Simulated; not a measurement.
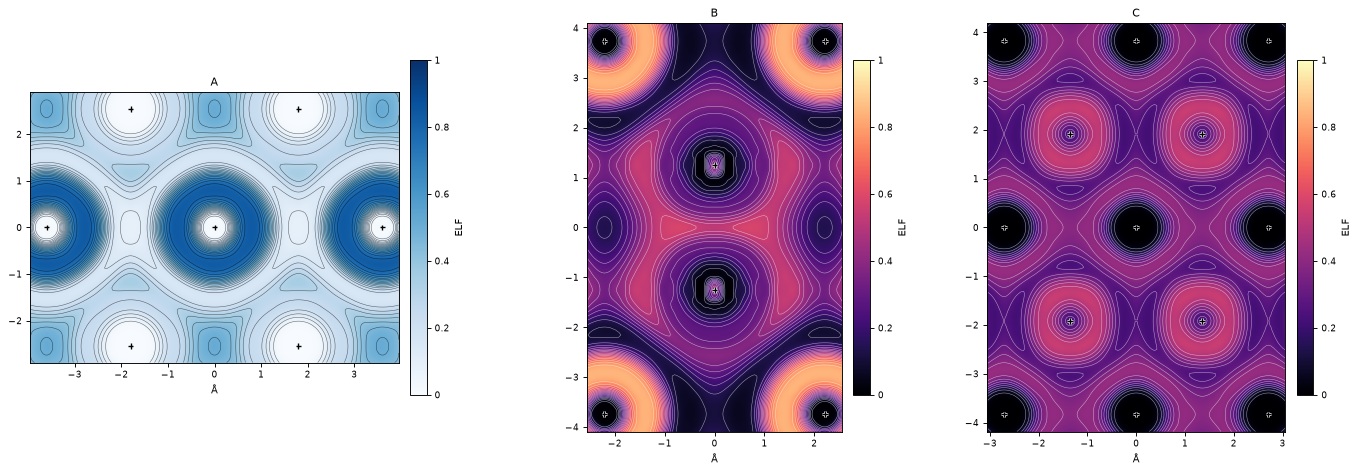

The electron localisation function of 3 systems, each on a plane through atoms (crosses mark nuclei in the plane).

The calculation used DFT PBE, scalar-relativistic, plane waves, PAW.

System 1: LaZn, the (110) plane of the conventional cell. Space group Pm-3m; changed on purpose from its base cell (volume × 0.88); computed pressure about 8 GPa in this cell; computed without spin polarisation.

```xyz
2
Lattice="3.6051 0.0000 0.0000 0.0000 3.6051 0.0000 0.0000 0.0000 3.6051" Properties=species:S:1:pos:R:3 pbc="T T T"
La    1.8026    1.8026    1.8026
Zn    0.0000    0.0000    0.0000
```

System 2: BePd, the (101) plane of the conventional cell. Space group Pm-3m; changed on purpose from its base cell (volume × 0.88); computed pressure about 30 GPa in this cell.

```cif
data_structure
_symmetry_space_group_name_H-M 'P 1'
_symmetry_Int_Tables_number 1
_cell_length_a 2.7108
_cell_length_b 2.7108
_cell_length_c 2.7108
_cell_angle_alpha 90.000
_cell_angle_beta 90.000
_cell_angle_gamma 90.000
_cell_volume 19.92
loop_
_atom_site_label
_atom_site_type_symbol
_atom_site_fract_x
_atom_site_fract_y
_atom_site_fract_z
_atom_site_occupancy
Be1 Be 0.00000 0.00000 0.00000 1
Pd1 Pd 0.50000 0.50000 0.50000 1
```

System 3: LaGa2, the (110) plane of the conventional cell. Space group P6/mmm; computed without spin polarisation.

```
La Ga
1.0
     4.32000    0.00000    0.00000
    -2.16000    3.74123    0.00000
     0.00000    0.00000    4.41600
La Ga
1 2
Cartesian
  0.0000 0.0000 0.0000
  0.0000 2.4942 2.2080
  2.1600 1.2471 2.2080
```

Match each panel to its system.

Panel A is system 1, LaZn: the plane holds La and Zn. La–Zn (3.12 Å): the ELF is about 0.15 at the midpoint: no localised pair shows between them. Panel B is system 3, LaGa2: the plane holds La and Ga. Ga–Ga (2.49 Å): the ELF reaches about 0.55 near the midpoint. Panel C is system 2, BePd: the plane holds Be and Pd. Be–Pd (2.35 Å): the ELF is about 0.30 at the midpoint; no shared electron pair shows on this line.

Run times: 3 timed runs behind this (PBE single point; inputs of 2 to 3 atoms) needed 2.9 to 14 s of wall time each, on one thread (processor not recorded). Launch command: `dft run input.yaml --threads 1 --pin off --max-ram 2560MiB --backend cpu --events-out ev --progress --plain --runs-dir out`. The program was a development build.
